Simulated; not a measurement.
Mo₁₆P₁₆C (cell with a defect)

Input

```
crystal:
  lattice:
    - [1.0e-10, -5.6136513309, 6.3904533237]
    - [1.0e-10, -5.6136513309, -6.3904533237]
    - [6.4820862141, 5.613651331, 0.0]
  atoms:
    - { symbol: Mo, position: [0.5, 0.5, 1.0] }
    - { symbol: Mo, position: [0.875, 0.375, 0.75] }
    - { symbol: Mo, position: [0.125, 0.125, 0.75] }
    - { symbol: Mo, position: [0.375, 0.875, 0.75] }
    - { symbol: Mo, position: [0.375, 0.375, 0.25] }
    - { symbol: Mo, position: [0.75, 0.25, 0.0] }
    - { symbol: Mo, position: [-0.0014169345, -0.0053031464, -0.0079878736] }
    - { symbol: Mo, position: [0.25, 0.75, 0.0] }
    - { symbol: Mo, position: [0.6307170233, 0.6289155336, 0.7492949543] }
    - { symbol: Mo, position: [1.0, 0.5, 0.5] }
    - { symbol: Mo, position: [0.25, 0.25, 0.5] }
    - { symbol: Mo, position: [0.5, 1.0, 0.5] }
    - { symbol: Mo, position: [0.625, 0.125, 0.25] }
    - { symbol: Mo, position: [0.875, 0.875, 0.25] }
    - { symbol: Mo, position: [0.125, 0.625, 0.25] }
    - { symbol: Mo, position: [0.75, 0.75, 0.5] }
    - { symbol: P, position: [0.8333333333, 0.5833333333, 0.25] }
    - { symbol: P, position: [0.2083333333, 0.4583333333, 1.0] }
    - { symbol: P, position: [0.4583333333, 0.2083333333, 1.0] }
    - { symbol: P, position: [0.7056519172, 0.9635529673, 0.9922180086] }
    - { symbol: P, position: [0.7083333333, 0.4583333333, 0.5] }
    - { symbol: P, position: [0.0833333333, 0.3333333333, 0.25] }
    - { symbol: P, position: [0.3333333333, 0.0833333333, 0.25] }
    - { symbol: P, position: [0.5833333333, 0.8333333333, 0.25] }
    - { symbol: P, position: [0.9546228601, 0.6987637754, -0.0102922332] }
    - { symbol: P, position: [0.3333333333, 0.5833333333, 0.75] }
    - { symbol: P, position: [0.5833333333, 0.3333333333, 0.75] }
    - { symbol: P, position: [0.8333333333, 0.0833333333, 0.75] }
    - { symbol: P, position: [0.9583333333, 0.2083333333, 0.5] }
    - { symbol: P, position: [0.2083333333, 0.9583333333, 0.5] }
    - { symbol: P, position: [0.4583333333, 0.7083333333, 0.5] }
    - { symbol: P, position: [0.0833333333, 0.8333333333, 0.75] }
    - { symbol: C, position: [0.8237205344, 0.8159764922, 0.9183156383] }
basis:
  ecutwfc: 420
  xc_grid: 2
kpoints:
  mp_grid: { grid: [4, 4, 4], shift: [0.5, 0.5, 0.5] }
hamiltonian:
  xc: pbe
scf:
  occupations: { method: gaussian, width: 0.1 }
output:
  forces: true
  stress: false
  eigenvalues: true
  write_density: true
  write_potential: true
  elf: true
  volumetric_format: npy
relax:
  adjacent_minimum: "off"
  f_tol: 0.025
  max_steps: 45
```

Run with:

```sh
dft run input.yaml --threads 4 --pin off --max-ram 10240MiB --backend cpu --events-out ev --progress --plain --runs-dir out
```

The fields are those of the run's last geometry, not of the input's.

Computed without spin polarisation.

The calculation used DFT PBE, scalar-relativistic, plane waves, PAW.

In a PAW calculation such maps are meaningful between the atoms, not at the nuclei.

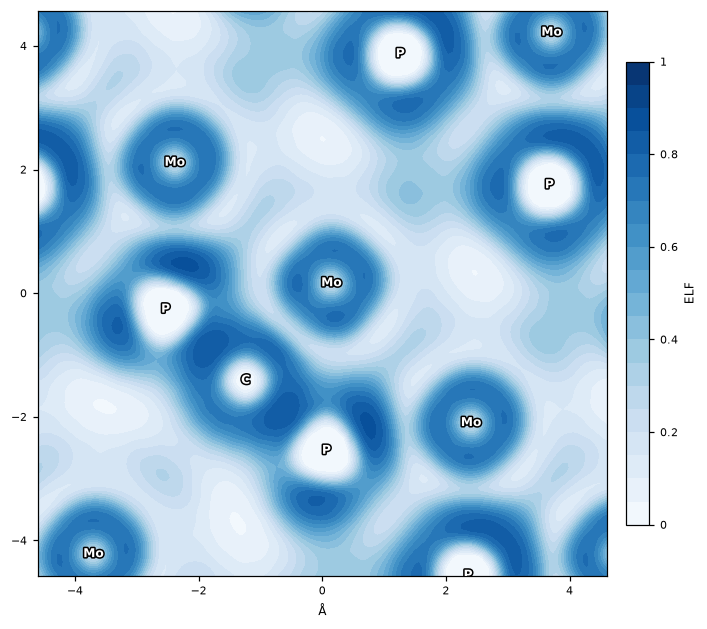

Figure 1. ELF on the (001) plane of the calculation cell.

### Read the bonding off the picture.

The section cuts through Mo, P and C sites. P–C (1.73 Å): the ELF peaks at about 0.85 between the atoms. Mo–C (2.10 Å): the ELF peaks at about 0.80 in the valence shell of C, 0.7 Å from its nucleus, and is about 0.30 at the midpoint. Mo–P (2.38 Å): the ELF peaks at about 0.85 in the valence shell of P, 0.8 Å from its nucleus, and is about 0.45 at the midpoint. Mo–P (2.47 Å): the ELF peaks at about 0.80 in the valence shell of P, 0.8 Å from its nucleus, and is about 0.45 at the midpoint. Mo–P (2.71 Å): the ELF peaks at about 0.65 in the valence shell of P, 0.8 Å from its nucleus, and drops to about 0.20 between the two atoms. The features right at Mo lie inside the PAW spheres, where the map follows smoothed inner orbitals and isn't to be read closely.

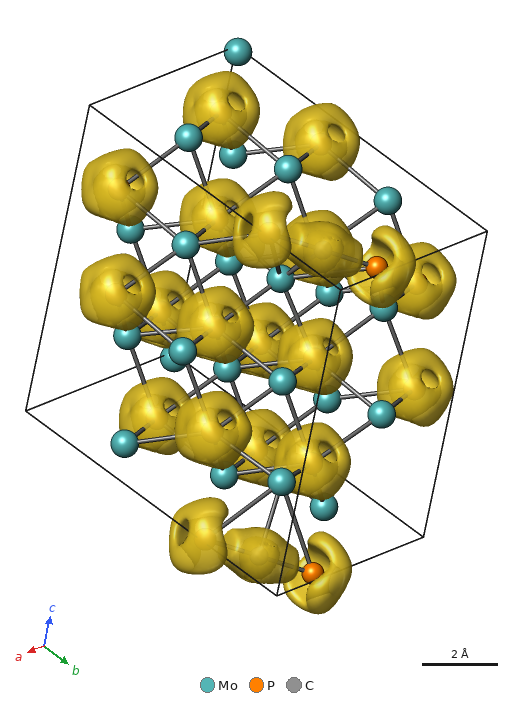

Figure 2. Isosurface of the electron localisation function at 0.7 (yellow), seen slightly off an axis. Core shells and regions of very low density are left out. Sticks mark near contacts.

### Describe the localisation domains.

At this value the surface marks out one region on C in which the atom's valence shell and bonds are merged and 16 regions wrapped around P (the valence shell of each), counted in one cell of 33 atoms. Any copies at cell faces, edges or corners count once.


 Mo–C (2.09 Å): the ELF peaks at about 0.80 in the valence shell of C, 0.7 Å from its nucleus, and is about 0.30 at the midpoint.

### Metal or insulator at this level of theory?

It is gapless in this calculation (a metal or semimetal).

Cost: the PBE relaxation behind this (33 atoms in its input) took 17 min (wall time) on 4 threads of Arm Neoverse V1, with a peak memory of 3.2 GiB. The host was shared, so the time is rough. The program was a development build.
